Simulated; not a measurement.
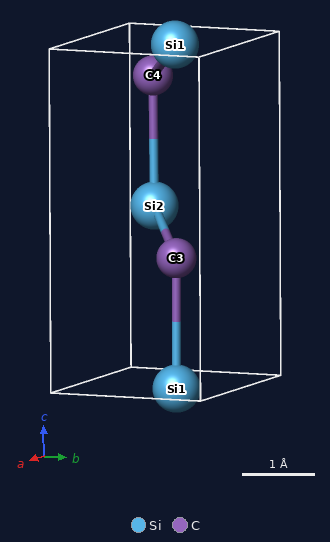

**Figure 1.** The starting structure (ball-and-stick view of the cell of the calculation, set on other vectors, seen slightly off an axis; atoms are numbered from 1 in the order of the input).

SiC: geometry relaxation

The run: geometry relaxation of SiC (4 atoms in the cell). Method and program: DFT, LDA, plane waves, PAW.

The structure derives from an entry of the Crystallography Open Database.

**The input**
```yaml
crystal:
  lattice:
    - [3.2687330488, -0.0551128124, 0.0763940364]
    - [-1.68209562, 2.5684676422, -0.0964004148]
    - [0.1253846932, -0.1103069211, 4.8684790701]
  atoms:
    - { symbol: Si, position: [0.3293462399, 0.6660878894, 0.0038349834] }
    - { symbol: Si, position: [0.6669247813, 0.3266556376, 0.5027591395] }
    - { symbol: C, position: [0.3361066418, 0.6735696735, 0.3824364538] }
    - { symbol: C, position: [0.667622337, 0.3336867995, 0.8809694233] }
basis:
  ecutwfc: 420
  ecutrho_ratio: 0
kpoints:
  mp_grid: { grid: [9, 9, 4] }
hamiltonian:
  xc: lda
scf:
  occupations: { method: gaussian, width: 0.05 }
  max_iter: 50
output:
  forces: true
  eigenvalues: true
  stress: true
relax:
  adjacent_minimum: "off"
  f_tol: 0.01
  max_steps: 80
  cell: { stress_tol: 0.1 }
```

Machine: 4 threads of Intel Xeon @ 2.30GHz, 28 GiB of memory available, shared host.

Launched with:
```bash
dft run input.yaml --threads 4 --pin off --max-ram 2560MiB --backend cpu --events-out ev --progress --plain --runs-dir out
```

**The program's output**
```
Error: invalid value for `basis.ecutrho_ratio`: must be in [1, 1024]; got 0
```

**Outcome**

- outcome: refused by the program
- space group (tolerance 0.01 Å): P1 (1)

**Diagnosis**

This input holds a deliberate fault: a density cutoff below the usual four times the waves' (`basis.ecutrho_ratio`). The density grid cannot represent the products of the waves. The program refused the input: “invalid value for `basis.ecutrho_ratio`: must be in [1, 1024]; got 0”

The run behind this (4 atoms in its input) lasted 0.08 s of wall time on 4 threads of Intel Xeon at 2.3 GHz. The machine was shared, and the program was a development build.
